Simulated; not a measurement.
# WS2: the cell at several levels of theory

How does the equilibrium cell of WS2, 2H-MoS2 type depend on the functional? It is relaxed with PBE-D3(BJ) and r2SCAN+rVV10.

Program: an electronic-structure code. PAW datasets, plane waves, zero pressure. (Simulation; spin polarisation is off.)

**The experiment to reproduce.**

“Random anion distribution in MSxSe2−x (M = Mo, W) crystals and nanosheets”, 2018, pmc:9078701 quotes, for a bulk crystal of WS2: lattice constant a 3.1532 ± 0.0004 Å.

“Pressure coefficients for direct optical transitions in MoS2, MoSe2, WS2, and WSe2 crystals and semiconductor to metal transitions”, 2016, pmc:4877596 quotes, for a bulk crystal of WS2: lattice constant c 12.32 Å.

How close the calculation comes is told below.

## 1. Starting point

This is the cell as the run starts from it, not yet at rest; its lengths are not the crystal's.

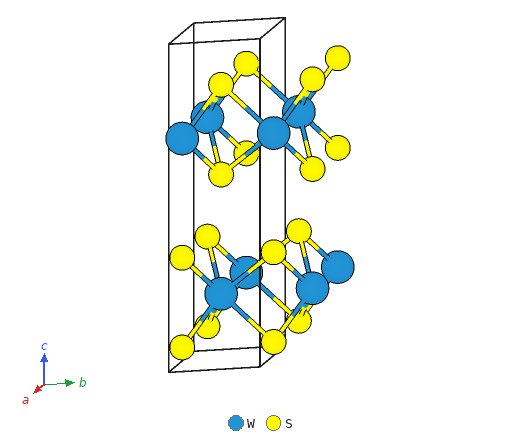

View slightly off an axis; tungsten blue, sulfur yellow. 2×2×1 cells are drawn.

The structure in full:

```
W S
1.0
     3.60136    0.00000    0.00000
    -1.80068    3.11887    0.00000
     0.00000    0.00000   12.86757
W S
2 4
Direct
  0.33333 0.66667 0.25000
  0.66667 0.33333 0.75000
  0.66667 0.33333 0.38663
  0.66667 0.33333 0.11337
  0.33333 0.66667 0.88663
  0.33333 0.66667 0.61337
```

## 2. Relaxation with PBE-D3(BJ)

The input, input.yaml:

```yaml
crystal:
  lattice:
    - [3.60135678, 0.0, 0.0]
    - [-1.80067839, 3.1188664596, 0.0]
    - [0.0, 0.0, 12.86757072]
  atoms:
    - { symbol: W, position: [0.3333333333, 0.6666666667, 0.25] }
    - { symbol: W, position: [0.6666666667, 0.3333333333, 0.75] }
    - { symbol: S, position: [0.6666666667, 0.3333333333, 0.3866336132] }
    - { symbol: S, position: [0.6666666667, 0.3333333333, 0.1133663868] }
    - { symbol: S, position: [0.3333333333, 0.6666666667, 0.8866336132] }
    - { symbol: S, position: [0.3333333333, 0.6666666667, 0.6133663868] }
kpoints:
  mp_grid: { grid: [12, 12, 2] }
hamiltonian:
  xc: pbe
  dispersion: d3bj
scf:
  occupations: { method: fermi_dirac, width: 0.02 }
relax:
  f_tol: 0.005
  cell: {}
output:
  write_density: true
  write_potential: true
  elf: true
  volumetric_format: npy
```

Run with:

```console
$ dft run input.yaml --threads 2 --pin off --max-ram 20275MiB --backend cpu --events-out ev --progress --plain --runs-dir out
```

Output:

```text
Engine: dft, x86_64-unknown-linux-gnu
Pseudopotentials: kind: paw
Pseudopotential: W, paw, valence charge 14, recommended cutoff 420 eV (normal), W.paw
Pseudopotential: S, paw, valence charge 6, recommended cutoff 420 eV (normal), S.paw
Functional definition: PBE
  parameter kappa = 0.804
  parameter beta = 0.06672455060314922
  exchange = pbe_x(kappa = kappa, mu = beta*pi^2/3)
  correlation = pbe_c(beta = beta)
Crystal: 6 atoms, lattice volume = 144.530 Å³
Basis set: ecut = 420 eV, 2791 PW (Γ), exchange–correlation on 50×50×180 points (8 copies of the dense FFT grid, shifted against one another)
Bands: 32, of which v1, the nominal top of the filled ones, is band 26 counted from 1 (25 counted from 0)
Symmetry: 24 space group operations
Space group: P63/mmc (ITA 194), of the structure as read, at distance tolerance 5.2e-5 Å
k-points: 38 of 288
Non-local potential: W, projectors of the file, l = 0: 3, l = 1: 2, l = 2: 2, l = 3: 1
Non-local potential: S, projectors of the file, l = 0: 2, l = 1: 2, l = 2: 2
PAW form: soft (Blöchl's): semilocal exchange-correlation on the pseudo side does not see the compensation charge
PAW one-centre angular grid: W, 590 points (default); XC on 64 Gauss nodes
PAW one-centre angular grid: S, 110 points (default); XC on 64 Gauss nodes
Initial density: superposition of atomic densities (neutral atoms: chi_scale 0, normalization atom), corrected by the library's trained network
Initial wavefunctions: pseudopotential atomic-orbital guess
Functional: x = pbe(κ = 0.804, μ = 0.2195149727645171), c = pbe(β = 0.06672455060314922)
SCF iter   1: F=—  HF=-24379.902907 eV  |F-HF|=—  |Δ(HF+E_count)|=         —  Δρ=5.90e-3  dr2=1.04e-1  ethr=1.77e-3  ⟨swp⟩=6.1  Hψ=5279  notcnv=0
preconditioner: auto → Resta (q_TF=auto, 2.301 Å⁻¹)  ε∞=9.6  [insulator: Δε(μ)=0.769 eV  Ē_g=6.306 eV  σ=0.020 eV  W_gap=1.00  n_scr=38 (ndim 8)  ℏωp=18.5 eV  f_vac=0.026  D(μ)=0.00/eV (n_scr^D=0)  ε∞_Penn≈9.6]
SCF iter   2: F=—  HF=-24379.902160 eV  |F-HF|=—  |Δ(HF+E_count)|=   7.47e-4  Δρ=3.24e-3  dr2=2.01e-2  ethr=2.00e-4  ⟨swp⟩=2.1  Hψ=1711  notcnv=0  defer=51
SCF iter   3: F=—  HF=-24379.901895 eV  |F-HF|=—  |Δ(HF+E_count)|=   2.65e-4  Δρ=1.75e-3  dr2=2.32e-3  ethr=3.87e-5  ⟨swp⟩=2.0  Hψ=1725  notcnv=0  defer=51
SCF iter   4: F=—  HF=-24379.904259 eV  |F-HF|=—  |Δ(HF+E_count)|=   2.36e-3  Δρ=2.18e-4  dr2=4.51e-5  ethr=4.47e-6  ⟨swp⟩=2.0  Hψ=1952  notcnv=0  defer=51
SCF iter   5: F=—  HF=-24379.904454 eV  |F-HF|=—  |Δ(HF+E_count)|=   1.95e-4  Δρ=3.80e-5  dr2=3.86e-6  ethr=8.66e-8  ⟨swp⟩=2.0  Hψ=1813  notcnv=0  defer=51
SCF iter   6: F=—  HF=-24379.904455 eV  |F-HF|=—  |Δ(HF+E_count)|=   1.63e-6  Δρ=1.02e-5  dr2=1.50e-7  ethr=7.41e-9  ⟨swp⟩=2.0  Hψ=1654  notcnv=0  defer=51
SCF iter   7: F=-24379.904455 eV  HF=-24379.904455 eV  |F-HF|=5.56e-9  |Δ(HF+E_count)|=   2.26e-7  Δρ=1.81e-6  dr2=5.32e-9  ethr=1.92e-10  ⟨swp⟩=9.0  Hψ=8013  notcnv=0
WARN: dispersion: an atom stands within reach of a switch of its C6 between two reference coordination numbers of its element: through that C6 alone, e_disp changes by 0.025 eV or more while the distances to its neighbours run over a stretch of 0.05 Å that contains this geometry (sites counted from 0 in the run's list of atoms or, in a supercell that it derives, in that cell's: here a list of 6) — site 0 (W): coordination number 6.235 (about 5.77 to 6.70 with every neighbour 0.05 Å farther or nearer), switch near 6.422 between the references 1.929 (weight 1.00) and 10.915 (weight 0.00), e_disp changing by some 0.12 eV; site 1 (W): coordination number 6.235 (about 5.77 to 6.70 with every neighbour 0.05 Å farther or nearer), switch near 6.422 between the references 1.929 (weight 1.00) and 10.915 (weight 0.00), e_disp changing by some 0.12 eV; some 0.24 eV in sum. This is how the published method behaves, and the energy and the forces stay consistent. Where you compare this geometry's total energy with another's, compare their components.e_disp too, and, where the geometries are yours to choose, keep both on one side of the switch, which a site's coordination number tells: a relaxation that ends in reach of it can search the other side under relax.adjacent_minimum: search, except where no move that the cell, the constraints and the symmetry allow carries the atom there
SCF 1 converged in 7 iterations: F = -24379.904455 eV  dr2 = 5.32e-9
relax step   1: F+E_penalty+E_count = -24379.90445544 eV  Δ(F+E_penalty+E_count) = +0.000e0 eV  max|allowed force component| = 3.597e0 eV/Å  Δτ_max = 0.0000 Å  P = -28.640 GPa  Ω = 144.530 Å³  (7 SCF iters, dr2 threshold 1.00e-7 eV, accepted)
[... from here on, the SCF cycles and remarks between the steps are left out ...]
relax step   2: F+E_penalty+E_count = -24384.02477294 eV  Δ(F+E_penalty+E_count) = -4.120e0 eV  max|allowed force component| = 5.176e-1 eV/Å  Δτ_max = 0.1687 Å  P = -14.960 GPa  Ω = 125.218 Å³  energy of the carried Pulay correction = +1.779e-3 eV  (8 SCF iters, dr2 threshold 6.00e-7 eV, accepted)
relax step   3: F+E_penalty+E_count = -24385.11766770 eV  Δ(F+E_penalty+E_count) = -1.093e0 eV  max|allowed force component| = 4.965e-1 eV/Å  Δτ_max = 0.0033 Å  P = -3.499 GPa  Ω = 112.356 Å³  energy of the carried Pulay correction = +3.114e-3 eV  (7 SCF iters, dr2 threshold 6.00e-7 eV, accepted)
relax step   4: F+E_penalty+E_count = -24385.25740743 eV  Δ(F+E_penalty+E_count) = -1.397e-1 eV  max|allowed force component| = 3.179e-1 eV/Å  Δτ_max = 0.1429 Å  P = +2.386 GPa  Ω = 99.438 Å³  energy of the carried Pulay correction = +4.596e-3 eV  (6 SCF iters, dr2 threshold 6.00e-7 eV, accepted)
relax step   5: F+E_penalty+E_count = -24385.32252492 eV  Δ(F+E_penalty+E_count) = -6.512e-2 eV  max|allowed force component| = 1.323e-2 eV/Å  Δτ_max = 0.0740 Å  P = -0.418 GPa  Ω = 105.305 Å³  energy of the carried Pulay correction = +3.904e-3 eV  (6 SCF iters, dr2 threshold 6.00e-7 eV, accepted)
relax step   6: F+E_penalty+E_count = -24385.32329831 eV  Δ(F+E_penalty+E_count) = -7.734e-4 eV  max|allowed force component| = 6.154e-3 eV/Å  Δτ_max = 0.0059 Å  P = -0.014 GPa  Ω = 104.701 Å³  energy of the carried Pulay correction = +3.973e-3 eV  (5 SCF iters, dr2 threshold 4.46e-7 eV, accepted)
relax step   7: F+E_penalty+E_count = -24385.32332179 eV  Δ(F+E_penalty+E_count) = -2.348e-5 eV  max|allowed force component| = 7.205e-4 eV/Å  Δτ_max = 0.0011 Å  P = +0.002 GPa  Ω = 104.624 Å³  energy of the carried Pulay correction = +3.982e-3 eV  (6 SCF iters, accepted)
relax step   8: F+E_penalty+E_count = -24385.31995838 eV  Δ(F+E_penalty+E_count) = +3.363e-3 eV  max|allowed force component| = 1.247e-3 eV/Å  Δτ_max = 0.0000 Å  P = -0.003 GPa  Ω = 104.624 Å³  stress off target by 3.65e-3 GPa  SCF on the basis re-selected at this cell (its energy is not comparable with the rows above)  (6 SCF iters)
basis re-selected at this cell: Δ(F+E_penalty+E_count) = +3.363e-3 eV, ΔP = -0.005 GPa vs the last step (what re-selecting the basis moved, of the pressure what is left beyond the Pulay correction that the steps carried, after the strain that the cell walked since its last selection, with what the two solves' SCF thresholds leave and, on support functions, any second-order correction that the steps lacked; it is no measure of the basis error at this ecutwfc). The dense FFT grid was sized anew with the basis: this SCF ran on 24×24×90 points, the steps before it on 25×25×90, so part of this shift can come from that change (see relax.cell in the input reference). This SCF's stress stands 3.65e-3 GPa from its target on what of the cell is left free (relax.cell.stress_tol is 5.00e-2 GPa) and its largest allowed force component is 1.25e-3 eV/Å (relax.f_tol is 5.00e-3 eV/Å): within both
SCF converged after 6 iterations
Free energy (F): -24385.319958 eV
Harris-Foulkes:  -24385.319958 eV  (|F-HF|=3.64e-12)
Internal energy: -24385.319958 eV  (E = F + TS)
E sigma→0 (E₀):  -24385.319958 eV
Fermi energy:    12.493963 eV
--- Per-component energies (eV) ---
  E_band       = -357.516242
  E_kinetic    = 1334.637367
  E_local      = -3361.820635  (includes V_loc(G=0)·N_el)
  E_nonlocal   = 114.823921
  E_hartree    = 1328.233861
  E_xc         = -925.244110
  E_vxc        = -831.358392  (∫ρ·V_xc dr)
  E_paw        = -19526.335737  (= ΣΔE_a)
  E_vpaw       = -270.266013  (= ΣTr[D̂ρ^β])
  E_aug_tail   = -0.000123  (compensation charges beyond the density's cutoff)
  E_ewald      = -3347.003758
  E_disp       = -2.610745  (pairwise vdW)
  E_smearing   = -0.000000  (= −TS)
  E_closure    = 0.000000  (closes the sum)
  Σ components = -24385.319958   (vs F -24385.319958, Δ=0.00e0)
--- Forces (eV/Å), atoms counted from 1 ---
  atom   1  W      0.00000000     0.00000000    -0.00000000
  atom   2  W      0.00000000    -0.00000000     0.00000000
  atom   3  S     -0.00000000    -0.00000000     0.00124735
  atom   4  S      0.00000000    -0.00000000    -0.00124735
  atom   5  S     -0.00000000     0.00000000     0.00124735
  atom   6  S      0.00000000     0.00000000    -0.00124735
  max |Σ_I F_I| component: 1.04e-17 eV/Å
--- Stress (GPa, compression-positive) ---
       -0.003653      -0.000000      -0.000000
       -0.000000      -0.003653       0.000000
       -0.000000       0.000000      -0.000788
  P = ⅓ Tr σ = -0.0027 GPa (-0.027 kbar)
--- Band table (eV; the first three rows and the last of 38) ---
  k-point 0: bands = ["-62.5231", "-62.5231", "-26.8239", "-26.8239", "-26.6419", "-26.6419", "-26.6419", "-26.6419", "-3.6420", "-3.3592", "-2.1334", "-1.6063", "4.3023", "5.5039", "8.0762", "8.5504", "8.5504", "8.5685", "8.5685", "9.7766", "9.7766", "9.8447", "9.8447", "10.6452", "10.7697", "12.0665", "14.3156", "14.3156", "14.3286", "14.3286", "14.3353", "14.3353"]
[... 3 lines left out ...]
--- Relaxed structure (7 steps of the walk, 7 accepted, 1 SCFs on fresh bases) ---
  F+E_penalty+E_count = -24385.31995838 eV   max|allowed force component| = 1.247e-3 eV/Å   (the final SCF, on the basis selected at the relaxed cell)
  cell:  # Å, volume = 104.6237 Å³
    - [3.1541498445006755, -6.167752209249127e-34, 1.2026137609015208e-17]
    - [-1.5770749222503377, 2.7315738926803217, -6.013068804507603e-18]
    - [4.2969132364537225e-17, 2.9907691919855238e-33, 12.143242310048404]
  atoms:
    - { symbol: W, position: [0.3333333333333333, 0.6666666666666666, 0.24999999999999997] }
    - { symbol: W, position: [0.6666666666666666, 0.3333333333333333, 0.7499999999999998] }
    - { symbol: S, position: [0.6666666666666666, 0.3333333333333333, 0.3796729624135576] }
    - { symbol: S, position: [0.6666666666666666, 0.3333333333333333, 0.12032703758644231] }
    - { symbol: S, position: [0.3333333333333333, 0.6666666666666666, 0.8796729624135575] }
    - { symbol: S, position: [0.3333333333333333, 0.6666666666666666, 0.6203270375864423] }
```

Run time: 29 s. Hardware: 2 threads of AMD EPYC 7R13 (Zen 3), shared host; peak memory 0.53 GiB.

The steps:

```csv
step,energy change (meV/atom),largest force (eV/Å),pressure (GPa),volume (Å³/atom)
1,0.0,3.5965,-28.64,24.088
2,-686.7,0.5176,-14.96,20.870
3,-868.9,0.4965,-3.50,18.726
4,-892.2,0.3179,2.39,16.573
5,-903.0,0.0132,-0.42,17.551
6,-903.1,0.0062,-0.01,17.450
7,-903.1,0.0007,0.00,17.437
8,-902.6,0.0012,0.00,17.437
```

Step 8 solves the same cell on a plane-wave basis chosen anew, so the energy can jump there without a move.

The table lists every geometry solved, with passes on a fresh basis, whose energies don't compare exactly with the rows above.

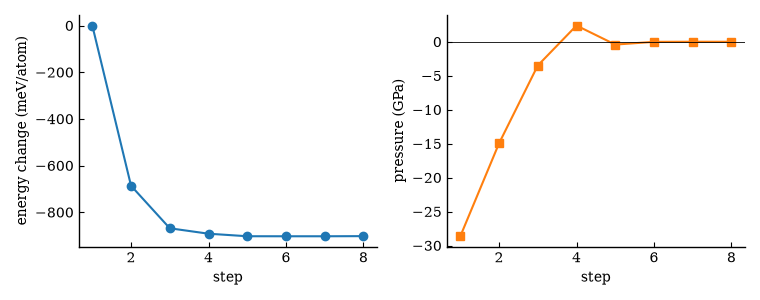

How energy and pressure fell into place.

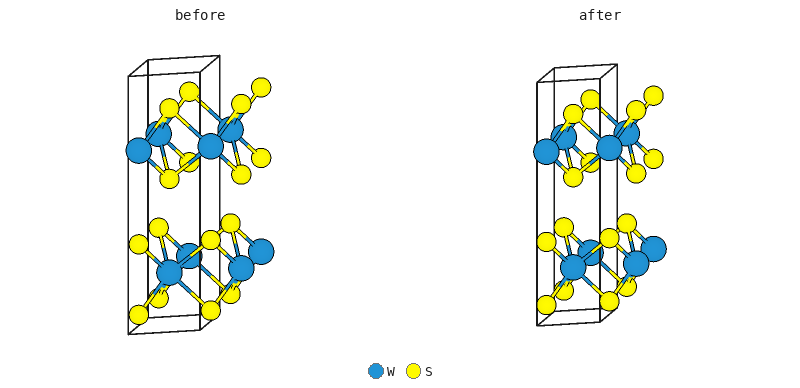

The cell before (left) and after (right), drawn at the same scale.

|  | before | after | change |
| --- | --- | --- | --- |
| a (Å) | 3.601 | 3.154 | -12.42 % |
| c (Å) | 12.868 | 12.143 | -5.63 % |
| volume (Å³/atom) | 24.088 | 17.437 | -27.61 % |
| shortest distance (Å) | 2.723 | 2.407 | -11.59 % |
| space group | P6_3/mmc | P6_3/mmc | same |

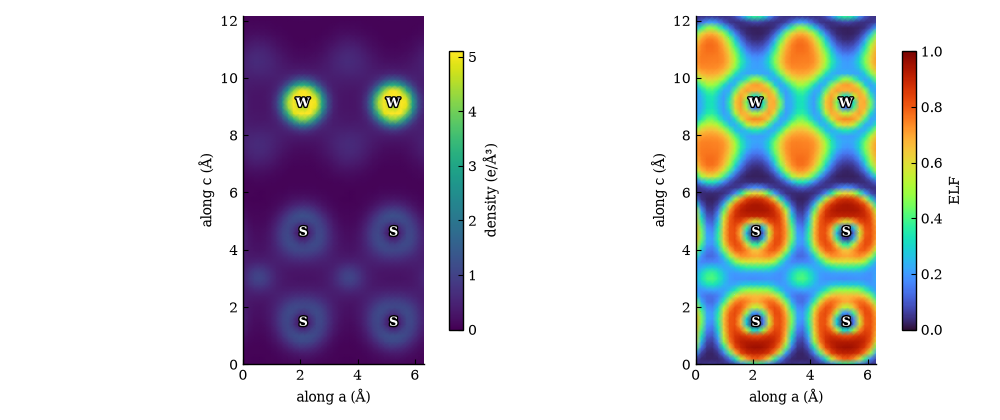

Density (left) and ELF (right) in a lattice plane of the grid's cell (edges 3.15 and 12.14 Å, at 0.333 of the third edge), which holds W and S. Only atoms in the plane are labelled. Both are smooth fields of the valence electrons: close to the nuclei they are not physical.

Outside the cores ELF peaks at 0.96 beside S, off the lines to its neighbours, 0.9 Å from S; 0.87 on the S–W line, 0.8 Å from S; 0.54 between the atoms, 1.8 Å from W.

## 3. Relaxing with r2SCAN+rVV10

The cell of step 2 is the starting point.

The input, input.yaml:

```yaml
crystal:
  lattice:
    - [3.1541498445, 0.0, 0.0]
    - [-1.5770749223, 2.7315738927, 0.0]
    - [0.0, 0.0, 12.14324231]
  atoms:
    - { symbol: W, position: [0.3333333333, 0.6666666667, 0.25] }
    - { symbol: W, position: [0.6666666667, 0.3333333333, 0.75] }
    - { symbol: S, position: [0.6666666667, 0.3333333333, 0.3796729624] }
    - { symbol: S, position: [0.6666666667, 0.3333333333, 0.1203270376] }
    - { symbol: S, position: [0.3333333333, 0.6666666667, 0.8796729624] }
    - { symbol: S, position: [0.3333333333, 0.6666666667, 0.6203270376] }
kpoints:
  mp_grid: { grid: [12, 12, 2] }
hamiltonian:
  xc: r2scan
  dispersion: rvv10
scf:
  occupations: { method: fermi_dirac, width: 0.02 }
relax:
  f_tol: 0.005
  cell: {}
```

Run with:

```console
$ dft run input.yaml --threads 2 --pin off --max-ram 20275MiB --backend cpu --events-out ev --progress --plain --runs-dir out
```

Output, cut to the lines that bear on the results:

```text
[...]
[... 1 set-up line as earlier in the session ...]
Pseudopotential: W, paw, valence charge 14, recommended cutoff 500 eV (meta_gga), W.paw
Pseudopotential: S, paw, valence charge 6, recommended cutoff 500 eV (meta_gga), S.paw
Functional definition: r2SCAN+rVV10
[...]
Crystal: 6 atoms, lattice volume = 104.624 Å³
Basis set: ecut = 500 eV, 2625 PW (Γ), exchange–correlation on 108×108×400 points (64 copies of the dense FFT grid, shifted against one another)
Bands: 32, of which v1, the nominal top of the filled ones, is band 26 counted from 1 (25 counted from 0)
[... 1 set-up line as earlier in the session ...]
Space group: P63/mmc (ITA 194), of the structure as read, at distance tolerance 4.7e-5 Å
k-points: 38 of 288
[...]
rVV10 density: all electrons in the spheres
[...]
  P = ⅓ Tr σ = 0.0033 GPa (0.033 kbar)
--- Relaxed structure (5 steps of the walk, 4 accepted, 1 SCFs on fresh bases) ---
  F+E_penalty+E_count = -24415.49657682 eV   max|allowed force component| = 9.216e-5 eV/Å   (the final SCF, on the basis selected at the relaxed cell)
  cell:  # Å, volume = 108.7011 Å³
    - [3.1699463305361224, 2.9012111681932123e-11, 1.9874824888221105e-34]
    - [-1.5849731652931862, 2.745254050863039, -9.937412444268081e-35]
    - [1.034008075949375e-34, 0.0, 12.49107035168222]
  atoms:
    - { symbol: W, position: [0.33333333333333326, 0.6666666666666666, 0.24999999999999997] }
    - { symbol: W, position: [0.6666666666666665, 0.3333333333333333, 0.7499999999999999] }
    - { symbol: S, position: [0.6666666666666665, 0.3333333333333333, 0.375107915669532] }
    - { symbol: S, position: [0.6666666666666665, 0.3333333333333333, 0.12489208433046795] }
    - { symbol: S, position: [0.33333333333333326, 0.6666666666666666, 0.8751079156695318] }
    - { symbol: S, position: [0.33333333333333326, 0.6666666666666666, 0.6248920843304677] }
```

Run time: 62 s. Hardware: 2 threads of AMD EPYC 7R13 (Zen 3), shared host; peak memory 0.86 GiB.

The steps:

```csv
step,energy change (meV/atom),largest force (eV/Å),pressure (GPa),volume (Å³/atom)
1,0.0,0.2306,0.88,17.437
2*,11.6,0.6305,-0.46,19.055
3,-4.5,0.0074,0.07,18.047
4,-4.5,0.0065,0.06,18.094
5,-4.5,0.0000,0.00,18.117
6,-4.7,0.0001,0.00,18.117
```

A star marks a trial step that the optimiser took back.

Step 6 solves the same cell on a plane-wave basis chosen anew, so the energy can jump there without a move.

The table lists every geometry solved, with passes on a fresh basis, whose energies don't compare exactly with the rows above.

```
                         before     after   change
                a (Å)     3.154     3.170  +0.50 %
                c (Å)    12.143    12.491  +2.86 %
     volume (Å³/atom)    17.437    18.117  +3.90 %
shortest distance (Å)     2.407     2.407  -0.04 %
          space group  P6_3/mmc  P6_3/mmc     same
```

## 4. The cells side by side

| level | a (Å) | c (Å) | volume (Å³/atom) | space group | SCF geometries |
| --- | --- | --- | --- | --- | --- |
| PBE-D3(BJ) | 3.154 | 12.143 | 17.437 | P6_3/mmc | 8 |
| r2SCAN+rVV10 | 3.170 | 12.491 | 18.117 | P6_3/mmc | 6 |

In words: The first relaxation changed the volume by -27.6 % from the start. PBE-D3(BJ) gives the smallest cell and r2SCAN+rVV10 the largest; they differ by 3.9 % in volume, a mean of 1.3 % in length. A measured a is 3.1532 Å (quoted in “Random anion distribution in MSxSe2−x (M = Mo, W) crystals and nanosheets”, 2018, pmc:9078701); the misses are PBE-D3(BJ) +0.0 %, r2SCAN+rVV10 +0.5 %. A measured c is 12.32 Å (quoted in “Pressure coefficients for direct optical transitions in MoS2, MoSe2, WS2, and WSe2 crystals and semiconductor to metal transitions”, 2016, pmc:4877596); the misses are PBE-D3(BJ) -1.4 %, r2SCAN+rVV10 +1.4 %. 2 values of this kind are on record (12.32 to 12.323 Å); this one was drawn at random. The calculation is for a static lattice, without the thermal expansion and zero-point motion that a measured cell holds.
